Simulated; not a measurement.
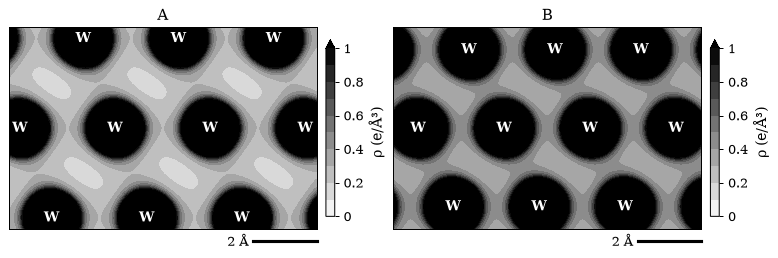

W. The valence charge density (pseudo) of two cells that differ in size and shape, on the (010) plane of each (indices in the axes of the calculation cell), at one length scale and on one colour scale: A has 20.5 Å³ an atom and B 14.9.

Theory: DFT PBE, scalar-relativistic, plane waves, PAW.

Core electrons are frozen (PAW), and the valence fields are smoothed inside the atomic spheres.

What does the compression do to the bonding and the properties?

From the larger cell to the smaller, the shortest W–W contact goes from 2.99 to 2.70 Å, and the density at its midpoint from 0.3 to 0.44 e/Å³, the ELF there from 0.40 to 0.35; the pressure goes from −43 to 32 GPa.

Of two timed runs behind this (PBE single point), the shorter needed 3.2 s of wall time and the longer 5.9 s, on one thread of Arm Neoverse V2. The hosts were shared with other jobs. The program was a development build.
